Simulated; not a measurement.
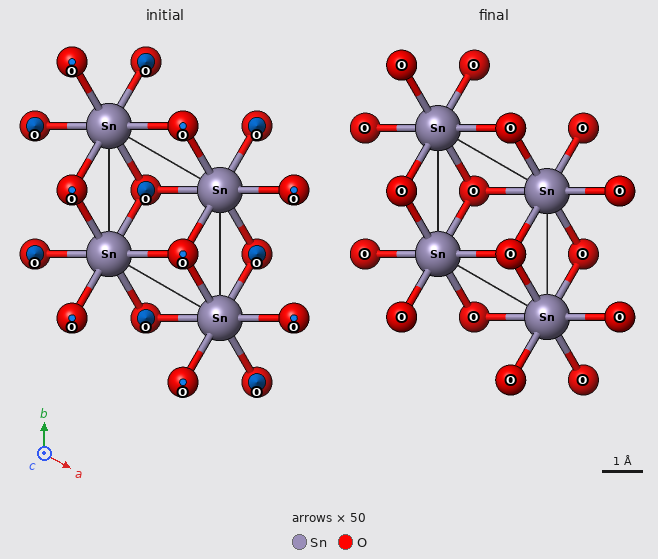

The structure of crystalline SnO2 (set up in P6_3/mmc) (coarse preliminary run) before (left) and after (right) a relaxation, at one scale. The blue arrows give the displacements (the part carried along by the change of the cell is left out), magnified 50 times.

A ball-and-stick model of the cell of the calculation, seen along the c axis.

The calculation used DFT LDA, scalar-relativistic, plane waves, PAW. Set-up: plane-wave cutoff 420 eV; k-point mesh 6 × 6 × 2; occupations gaussian; smearing width 0.1 eV; no spin polarisation; cell and atoms relaxed; force threshold 0.05 eV/Å; at most 80 steps.

Q: Describe what moved and what it gained.

A: Over 2 accepted moves (3 points after the start) the energy falls by 24.2 meV per atom. Largest force component: 0.69 eV/Å at the start, 0.048 eV/Å at the end. The pressure goes from −7.77 to −0.23 GPa. At 1 point the geometry stayed and the basis and grid were re-selected for the new cell (energy shift of 3.1 meV per atom at most each time). The largest moves relative to the cell, 0.020 Å, are those of O atoms. Sn stays in place. The volume changes by −4.3 %, with a = b 3.231 → 3.176 Å (−1.7 %), c 10.791 → 10.687 Å (−1.0 %). Among the contacts that change: O–Sn 2.124 → 2.082 Å. The space group stays P6_3/mmc (No. 194).

Limits of the set-up: without a dispersion correction the spacing of layers or molecules that only dispersion holds together is unreliable.

Timing: a run of the LDA cell relaxation behind this (6 atoms in its input) needed 9.1 s (wall time) on one thread of Arm Neoverse V2, with a peak memory of 0.34 GiB. Launch command: `dft run input.yaml --threads 1 --pin off --max-ram 2560MiB --backend cpu --events-out ev --progress --plain --runs-dir out`. The host was shared, and the program was a development build.
